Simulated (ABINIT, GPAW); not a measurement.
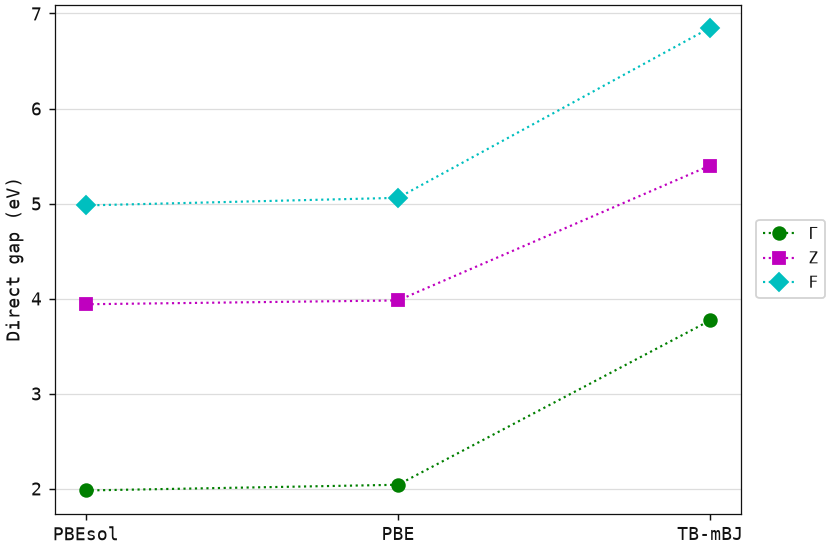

Direct gap at each named k point, by several methods on one cell of SnO₂, space group R-3m, 3 atoms in the primitive cell; a = 3.234 Å, c = 14.402 Å (hexagonal axes). All runs are without spin-orbit coupling and carry no moments. In reduced coordinates of the cell that was run, Z is (0.5, 0.5, 0.5) and F is (0.5, 0.5, 0). In some of the methods the smallest gap is indirect or lies off these points.

```csv
method,program,Γ (eV),Z (eV),F (eV)
PBEsol,ABINIT,1.98,3.94,4.98
PBE,ABINIT,2.04,3.98,5.06
TB-mBJ,GPAW,3.77,5.40,6.85
```

One method is left out: r2SCAN. Predict its row. It was run as: r2SCAN, JTH PAW PBE v2.0, 8×8×8 k mesh, 762 eV cutoff, Fermi-Dirac smearing of 0.05 eV (ABINIT 10.8.3 (patched build)).

A meta-GGA of this kind opens the gap over the LDA and GGA values shown, the highest of which is 2.04 eV (PBE) at Γ. r2SCAN gives 2.54 eV at Γ, 4.48 eV at Z and 5.71 eV at F, which is +0.50 eV from PBE at Γ.

Does r2SCAN open these direct gaps by one amount over PBE?

The shifts are +0.50 eV at Γ, +0.50 eV at Z and +0.65 eV at F, and at points that aren't plotted +0.68 eV (L): over the named points that both runs hold, a spread of 0.18 eV on a mean of 0.58 eV, so one shift describes them only roughly.

How do the methods rank at Γ?

From low to high: PBEsol 1.98, PBE 2.04, r2SCAN 2.54, TB-mBJ 3.77 eV.

Settings. PBEsol: JTH PAW PBE v2.0, 10×10×10 k mesh, 626 eV cutoff, Fermi-Dirac smearing of 0.05 eV (ABINIT 10.8.3 (patched build)). PBE: JTH PAW PBE v2.0, 10×10×10 k mesh, 626 eV cutoff, Fermi-Dirac smearing of 0.05 eV (ABINIT 10.8.3 (patched build)). TB-mBJ: GPAW PAW data sets for LDA (gpaw-data 1.2.1), 6×6×6 k mesh, 800 eV cutoff, Fermi-Dirac smearing of 0.05 eV (GPAW 26.7.0).

These are four of the 5 methods that were run on this cell. Runs that lie over 0.07 eV from the median of the programs for their method weren't drawn. The runs come from different programs and meshes, which adds differences of its own. The usual form of SnO2 is rutile. PBEsol, r2SCAN and TB-mBJ: the PAW data sets were made with another functional. LDA, GGA and most meta-GGA functionals understate gaps. TB-mBJ: this is a model potential built to give gaps, with no total energy. Over all k points computed the smallest gap is 1.85 eV in PBEsol, 1.92 eV in PBE and 2.43 eV in r2SCAN. In reduced coordinates of the cell that was run, L is (0.5, 0, 0).

Wall time of the runs with 3 atoms in the input: TB-mBJ single point in GPAW, 7.8 min. They ran on one thread of various Arm Neoverse and Intel Xeon processors. Each time covers all that its run computed. The hosts were shared, so the times are rough.
